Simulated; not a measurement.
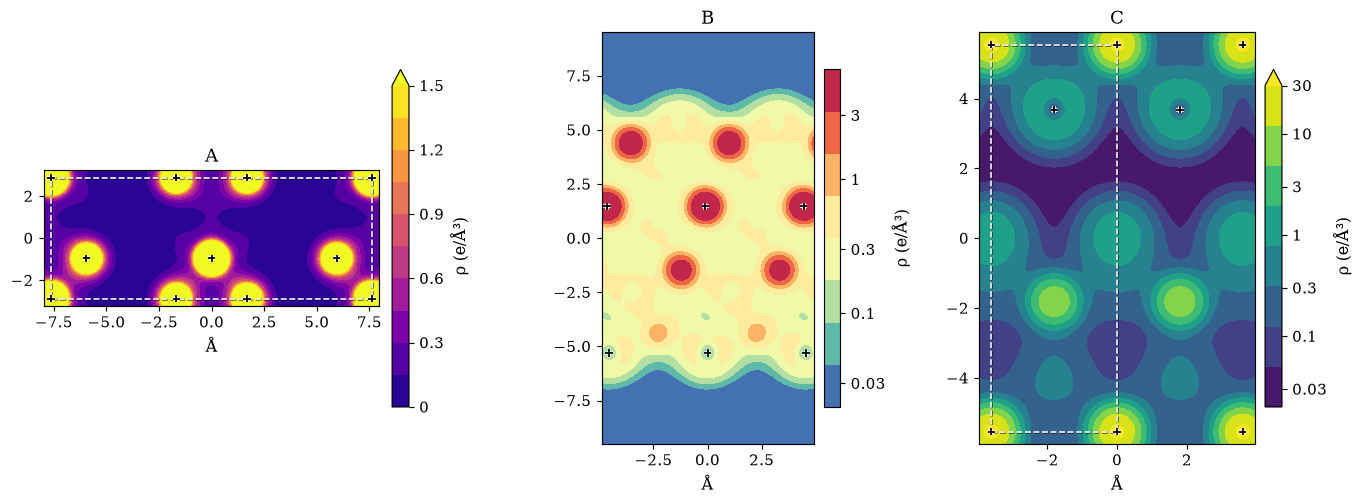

The valence charge density (pseudo) of 3 systems, each on a plane through atoms (crosses mark nuclei in the plane).

Theory: DFT PBE, scalar-relativistic, plane waves, PAW.

System 1: WSe2, the (110) plane of the conventional cell. Space group P6₃/mmc.

System 2: HfS3, the (101) plane of the conventional cell. Space group P2₁/m; a cell that goes back to a database of computed crystals (as listed there, or changed since), not necessarily the ambient phase; not relaxed (largest force 0.5 eV/Å); computed pressure about 2 GPa in this cell.

```
CELL_PARAMETERS angstrom
5.13401 0.00000 0.00000
0.00000 3.59888 0.00000
-1.20588 0.00000 9.08945
ATOMIC_POSITIONS crystal
Hf 0.28558 0.75000 0.65136
Hf 0.71442 0.25000 0.34864
S 0.87573 0.75000 0.17818
S 0.12427 0.25000 0.82182
S 0.23770 0.25000 0.44810
S 0.76230 0.75000 0.55190
S 0.52716 0.25000 0.82195
S 0.47284 0.75000 0.17805
```

System 3: Si2Mo (slab), the (100) plane of the calculation cell, a cut from vacuum to vacuum. Computed without spin polarisation.

Match each panel to its system.

Answer. Panel A is system 1, WSe2: the plane holds W and Se. W–Se (2.55 Å): ρ is about 0.54 e/Å³ halfway. Panel B is system 3, Si2Mo: the plane holds Si and Mo. Panel C is system 2, HfS3: the plane holds Hf and S. Hf–S (2.59 Å): ρ at the midpoint is about 0.42 e/Å³.

Wall time of the runs: PBE single point (8 atoms), 25 s on 2 threads of Intel Xeon at 2.7 GHz; PBE cell relaxation (6 atoms), 1.9 min on 2 threads of Intel Xeon 6975P-C (Granite Rapids); PBE relaxation (12 atoms), 18 min on one thread of Intel Xeon at 2.5 GHz (Skylake/Cascade Lake). This isn't a like-for-like benchmark. The hosts were shared, so the times are rough. The program was a development build.
